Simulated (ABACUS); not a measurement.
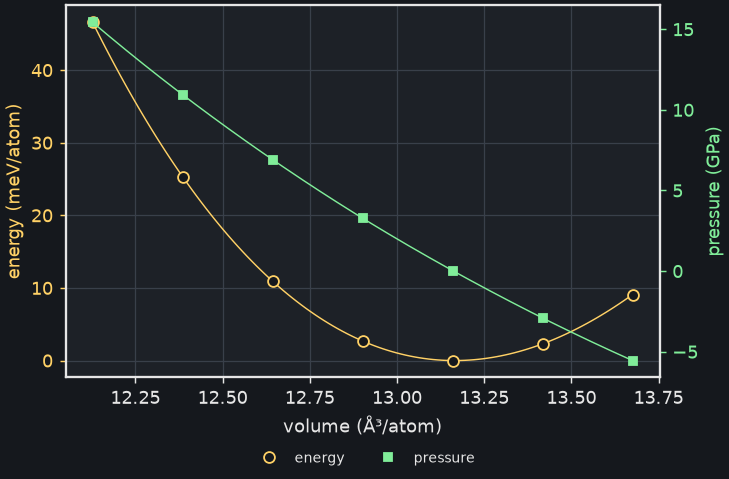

The figure shows the energy and pressure against volume for TiPbO₃, space group P4mm (No. 99).

Cell as given: a = 3.880 Å, b = 3.880 Å, c = 4.286 Å, α = 90.00°, β = 90.00°, γ = 90.00°; 5 atoms.

Method: DFT in plane waves or numerical atomic orbitals with pseudopotentials, no spin polarisation; energies at scaled volumes of the given cell, shape and fractions fixed, counted from the fit's minimum, third-order Birch-Murnaghan fit (ABACUS 3.10.1). Level: PBE.

```json
{"setting": "k mesh", "value": "7×7×6"}
{"setting": "occupations", "value": "Fermi–Dirac"}
{"setting": "smearing width", "value": "0.05 eV"}
{"setting": "potentials", "value": "PseudoDojo NC SR 0.4.1 PBE standard"}
{"setting": "wave cutoff", "value": "1143 eV"}
{"setting": "density cutoff", "value": "4572 eV"}
{"setting": "program settings", "value": "basis pw"}
```

Tabulate the plotted points.

| volume (Å³/atom) | energy (meV/atom) | pressure (GPa) |
| --- | --- | --- |
| 12.13 | 46.57 | 15.43 |
| 12.39 | 25.33 | 10.94 |
| 12.64 | 10.93 | 6.91 |
| 12.90 | 2.69 | 3.28 |
| 13.16 | 0.00 | 0.03 |
| 13.42 | 2.30 | −2.91 |
| 13.68 | 9.09 | −5.55 |

Note: spin-orbit coupling left out, heavy elements; the atomic fractions, and in a volume scan the shape, are frozen while scaling, which makes layered, chain and framework solids too stiff.

Cost: 8 timed runs behind this (PBE equation of state; inputs of 5 atoms) took 26 s to 3.3 min of wall time each (median 29 s), on 4 MPI ranks of Intel Xeon Platinum 8488C (Sapphire Rapids). Launch command: `OMP_NUM_THREADS=1 mpirun -np 4 abacus > log`. The hosts were shared with other jobs.
